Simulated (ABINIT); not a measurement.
**Run report: MgO₂, single-point calculation (part 1 of 2)**

MgO₂ (Pa-3, 12 atoms in the cell), computed with Kohn-Sham DFT of a periodic cell, PBEsol, JTH PAW PBE v2.0, no spin polarisation (ABINIT 10.8.3).

The structure derives from a Materials Project entry.

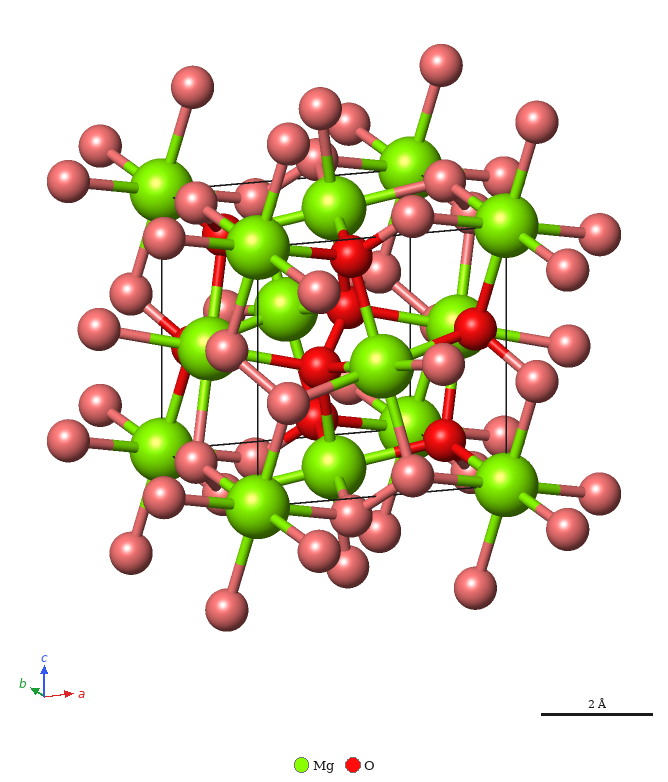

Fig. 1: The input geometry (ball-and-stick view of the cell of the calculation, seen slightly off an axis; neighbours outside the cell are drawn fainter).

Summary

```csv
quantity,value
outcome,converged
space group (tolerance 0.01 Å),Pa-3 (205)
electrons treated,88
free energy,−10412.9312 eV
Fermi energy,7.030 eV
gap on the k-point mesh,3.93 eV
pressure,0.49 GPa
largest force (length of the vector),0.402 eV/Å
hardware,"1 thread of Arm Neoverse V1, 24 GiB of memory available, shared host"
```

Notes

The k-point mesh is coarse for a cell of this size, so the results may not be converged.

Input file
```
# Pseudopotentials
pp_dirpath "./"
pseudos "Mg.GGA_PBE-JTH.xml, O.GGA_PBE-JTH.xml"

# Structure
acell 3*1.0 Angstrom
rprim
     4.8286124700     0.0000000000     0.0000000000
     0.0000000000     4.8286124700     0.0000000000
     0.0000000000     0.0000000000     4.8286124700
ntypat 2
znucl 12 8
natom 12
typat 1 1 1 1 2 2 2 2 2 2 2 2
xred
     0.0000000000     0.0000000000     0.0000000000
     0.5000000000     0.0000000000     0.5000000000
     0.5000000000     0.5000000000     0.0000000000
     0.0000000000     0.5000000000     0.5000000000
     0.5894244400     0.9105755600     0.0894244400
     0.9105755600     0.0894244400     0.5894244400
     0.0894244400     0.5894244400     0.9105755600
     0.4105755600     0.4105755600     0.4105755600
     0.5894244400     0.5894244400     0.5894244400
     0.9105755600     0.4105755600     0.0894244400
     0.0894244400     0.9105755600     0.4105755600
     0.4105755600     0.0894244400     0.9105755600

# Plane-wave basis
ecut 625.861884 eV
pawecutdg 45.0

# k points
kptopt 1
ngkpt 2 2 2
nshiftk 1
shiftk 0.0 0.0 0.0

# Exchange and correlation
ixc -116133

# Bands and occupations
nband 53
occopt 3
tsmear 0.00183747

# SCF cycle
nstep 100
tolvrs 1.0e-9

# Output
iomode 3
prtwf 0
prtden 0
prteig 0
prtebands 0
enunit 1
```

Launched with:
```bash
abinit run.abi > log 2>&1
```

The program's output
```
.Version 10.8.3 of ABINIT
 Symmetries : space group Pa -3 (#205); Bravais cP (primitive cubic)
================================================================================
 Values of the parameters that define the memory need of the present run
     intxc =       0    ionmov =       0      iscf =      17    lmnmax =       8
     lnmax =       4     mgfft =      40  mpssoang =       2    mqgrid =    3001
     natom =      12  nloc_mem =       2    nspden =       1   nspinor =       1
    nsppol =       1      nsym =      24    n1xccc =       1    ntypat =       2
    occopt =       3   xclevel =       2
       mpw =        2016          nfft =       64000          nkpt =           4
 PAW method is used; the additional fine FFT grid is defined by:
   mgfftf=        60    nfftf =    216000
================================================================================
================================================================================

--------------------------------------------------------------------------------
------------- Echo of variables that govern the present computation ------------
--------------------------------------------------------------------------------
 -outvars: echo values of preprocessed input variables --------
            acell      1.8897261259E+00  1.8897261259E+00  1.8897261259E+00 Bohr
              amu      2.43050000E+01  1.59994000E+01
             ecut      2.30000000E+01 Hartree
           enunit           1
              ixc     -116133
         kptrlatt        2    0    0      0    2    0      0    0    2
          kptrlen      1.82495103E+01
            natom          12
            nband          53
            ngfft          40      40      40
          ngfftdg          60      60      60
             nkpt           4
            nstep         100
             nsym          24
           ntypat           2
           occopt           3
        pawecutdg      4.50000000E+01 Hartree
         pawxcdev           0
           prtden           0
        prtebands           0
           prteig           0
            prtwf           0
            rprim      4.8286124700E+00  0.0000000000E+00  0.0000000000E+00
                       0.0000000000E+00  4.8286124700E+00  0.0000000000E+00
                       0.0000000000E+00  0.0000000000E+00  4.8286124700E+00
          spgroup         205
           tolvrs      1.00000000E-09
           tsmear      1.83747000E-03 Hartree
            typat      1  1  1  1  2  2  2  2  2  2  2  2
           useylm           1
           xangst      0.0000000000E+00  0.0000000000E+00  0.0000000000E+00
                       2.4143062350E+00  0.0000000000E+00  2.4143062350E+00
                       2.4143062350E+00  2.4143062350E+00  0.0000000000E+00
                       0.0000000000E+00  2.4143062350E+00  2.4143062350E+00
                       2.8461022011E+00  4.3968165039E+00  4.3179596611E-01
                       4.3968165039E+00  4.3179596611E-01  2.8461022011E+00
                       4.3179596611E-01  2.8461022011E+00  4.3968165039E+00
                       1.9825102689E+00  1.9825102689E+00  1.9825102689E+00
                       2.8461022011E+00  2.8461022011E+00  2.8461022011E+00
                       4.3968165039E+00  1.9825102689E+00  4.3179596611E-01
                       4.3179596611E-01  4.3968165039E+00  1.9825102689E+00
                       1.9825102689E+00  4.3179596611E-01  4.3968165039E+00
            xcart      0.0000000000E+00  0.0000000000E+00  0.0000000000E+00
                       4.5623775682E+00  0.0000000000E+00  4.5623775682E+00
                       4.5623775682E+00  4.5623775682E+00  0.0000000000E+00
                       0.0000000000E+00  4.5623775682E+00  4.5623775682E+00
                       5.3783536864E+00  8.3087790182E+00  8.1597611821E-01
                       8.3087790182E+00  8.1597611821E-01  5.3783536864E+00
                       8.1597611821E-01  5.3783536864E+00  8.3087790182E+00
                       3.7464014500E+00  3.7464014500E+00  3.7464014500E+00
                       5.3783536864E+00  5.3783536864E+00  5.3783536864E+00
                       8.3087790182E+00  3.7464014500E+00  8.1597611821E-01
                       8.1597611821E-01  8.3087790182E+00  3.7464014500E+00
                       3.7464014500E+00  8.1597611821E-01  8.3087790182E+00
             xred      0.0000000000E+00  0.0000000000E+00  0.0000000000E+00
                       5.0000000000E-01  0.0000000000E+00  5.0000000000E-01
                       5.0000000000E-01  5.0000000000E-01  0.0000000000E+00
                       0.0000000000E+00  5.0000000000E-01  5.0000000000E-01
                       5.8942444000E-01  9.1057556000E-01  8.9424440000E-02
                       9.1057556000E-01  8.9424440000E-02  5.8942444000E-01
                       8.9424440000E-02  5.8942444000E-01  9.1057556000E-01
                       4.1057556000E-01  4.1057556000E-01  4.1057556000E-01
                       5.8942444000E-01  5.8942444000E-01  5.8942444000E-01
                       9.1057556000E-01  4.1057556000E-01  8.9424440000E-02
                       8.9424440000E-02  9.1057556000E-01  4.1057556000E-01
                       4.1057556000E-01  8.9424440000E-02  9.1057556000E-01
            znucl       12.00000    8.00000

================================================================================

 chkinp: Checking input parameters for consistency.

================================================================================
== DATASET  1 ==================================================================

--- !DatasetInfo
iteration_state: {dtset: 1, }
dimensions: {natom: 12, nkpt: 4, mband: 53, nsppol: 1, nspinor: 1, nspden: 1, mpw: 2016, }
cutoff_energies: {ecut:  23.0, pawecutdg:  45.0, }
electrons: {nelect:   8.80000000E+01, charge:   0.00000000E+00, occopt:   3.00000000E+00, tsmear:   1.83747000E-03, }
meta: {optdriver: 0, ionmov: 0, optcell: 0, iscf: 17, paral_kgb: 0, }
...

 Real(R)+Recip(G) space primitive vectors, cartesian coordinates (Bohr,Bohr^-1):
 R(1)=  9.1247551  0.0000000  0.0000000  G(1)=  0.1095920  0.0000000  0.0000000
 R(2)=  0.0000000  9.1247551  0.0000000  G(2)=  0.0000000  0.1095920  0.0000000
 R(3)=  0.0000000  0.0000000  9.1247551  G(3)=  0.0000000  0.0000000  0.1095920
 Unit cell volume ucvol=  7.5973766E+02 bohr^3
 Angles (23,13,12)=  9.00000000E+01  9.00000000E+01  9.00000000E+01 degrees

 Coarse grid specifications (used for wave-functions):

 getcut: wavevector=  0.0000  0.0000  0.0000  ngfft=  40  40  40
         ecut(hartree)=     23.000   => boxcut(ratio)=   2.03053

 Fine grid specifications (used for densities):

 getcut: wavevector=  0.0000  0.0000  0.0000  ngfft=  60  60  60
         ecut(hartree)=     45.000   => boxcut(ratio)=   2.17750

--- Pseudopotential description ------------------------------------------------
- pspini: atom type   1  psp file is ./Mg.GGA_PBE-JTH.xml
 Pseudopotential format is: paw10
 basis_size (lnmax)=  4 (lmn_size=  8), orbitals=   0   0   1   1
 Spheres core radius: rc_sph= 1.90157919
 Shapefunction is SIN type: shapef(r)=[sin(pi*r/rshp)/(pi*r/rshp)]**2
 Radius for shape functions =  1.70710089
 Compensation charge density is not taken into account in XC energy/potential

- pspini: atom type   2  psp file is ./O.GGA_PBE-JTH.xml
 Pseudopotential format is: paw10
 basis_size (lnmax)=  4 (lmn_size=  8), orbitals=   0   0   1   1
 Spheres core radius: rc_sph= 1.41465230
 Shapefunction is SIN type: shapef(r)=[sin(pi*r/rshp)/(pi*r/rshp)]**2
 Radius for shape functions =  1.20231231
 Compensation charge density is not taken into account in XC energy/potential

   7.31587386E+03                                ecore*ucvol(ha*bohr**3)
--------------------------------------------------------------------------------

================================================================================

--- !BeginCycle
iteration_state: {dtset: 1, }
solver: {iscf: 17, nstep: 100, nline: 4, wfoptalg: 10, }
tolerances: {tolvrs: 1.00E-09, }
...

     iter   Etot(hartree)      deltaE(h)  residm     nres2
 ETOT  1  -372.00236848557    -3.720E+02 1.607E+01 2.510E+01
 ETOT  2  -382.81781052729    -1.082E+01 3.119E-02 6.050E+01
 ETOT  3  -382.77522356438     4.259E-02 5.540E-03 4.401E+01
 ETOT  4  -382.66257382803     1.126E-01 2.330E-02 9.482E-01
 ETOT  5  -382.66888071645    -6.307E-03 1.125E-03 3.477E-01
 ETOT  6  -382.66815701225     7.237E-04 5.811E-04 1.228E-02
 ETOT  7  -382.66816455639    -7.544E-06 4.846E-04 9.912E-04
 ETOT  8  -382.66816263945     1.917E-06 3.853E-04 5.757E-05
 ETOT  9  -382.66816258994     4.951E-08 1.337E-04 7.770E-06
 ETOT 10  -382.66816255302     3.693E-08 1.039E-04 9.912E-07
 ETOT 11  -382.66816255203     9.832E-10 4.543E-05 4.069E-08
 ETOT 12  -382.66816255185     1.812E-10 2.935E-05 1.455E-09
 ETOT 13  -382.66816255187    -1.495E-11 1.391E-05 7.251E-11

 At SCF step   13       nres2   =  7.25E-11 < tolvrs=  1.00E-09 =>converged.

 Cartesian components of stress tensor (hartree/bohr^3)
  sigma(1 1)= -1.67760615E-05  sigma(3 2)=  0.00000000E+00
  sigma(2 2)= -1.67760615E-05  sigma(3 1)=  0.00000000E+00
  sigma(3 3)= -1.67760615E-05  sigma(2 1)=  0.00000000E+00
```
